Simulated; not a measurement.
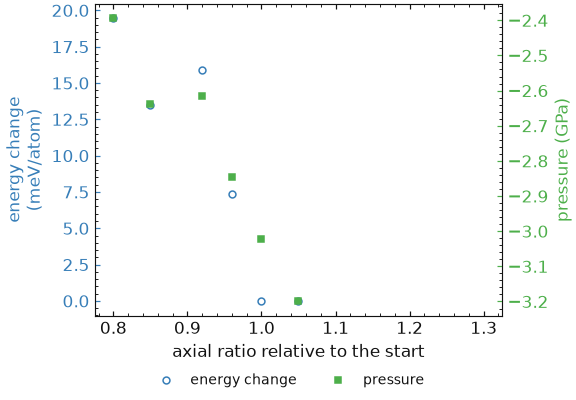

Plotted: energy change and pressure against relative axial ratio for TiRh, space group P4/mmm (No. 123).

Structure:
```
CELL_PARAMETERS angstrom
2.98800 0.00000 0.00000
0.00000 2.98800 0.00000
0.00000 0.00000 3.35000
ATOMIC_POSITIONS crystal
Ti 0.50000 0.50000 0.50000
Rh 0.00000 0.00000 0.00000
```

Method: deformation of a crystal at fixed volume, lengths along the axis scaled against those across it, fractional coordinates fixed, by plane-wave density functional theory with PAW datasets, free energies less that of the undisturbed cell, pressure positive in compression; scalar-relativistic. Level: r2SCAN, no spin polarisation.

wave cutoff 500 eV; k mesh 18×18×16; occupations Gaussian; smearing width 0.15 eV; k shift (0, 0, 0) (mesh steps); start as given; path tetragonal; axis direction (0, 0, 1) (Cartesian unit vector).

The points at relative axial ratio 1.10, 1.20 and 1.30 are left out of the plot. What values does the calculation give there?

```
axial ratio relative to the start  energy change (meV/atom)  pressure (GPa)
                             1.10                        17          -3.190
                             1.20                        95          -3.054
                             1.30                       211          -2.748
```

Note: reference crystal is not relaxed; the atomic fractions, and in a volume scan the shape, are frozen while scaling, which makes layered, chain and framework solids too stiff.

Timing: 9 of the runs behind this (r2SCAN single point; inputs of 2 atoms) took 26 to 37 s of wall time each (median 29 s), on one thread of Arm Neoverse V2. Launch command: `dft run input.yaml --threads 1 --pin off --max-ram 2560MiB --backend cpu --events-out ev --progress --plain --runs-dir out`. The hosts were shared with other jobs. The program was a development build.
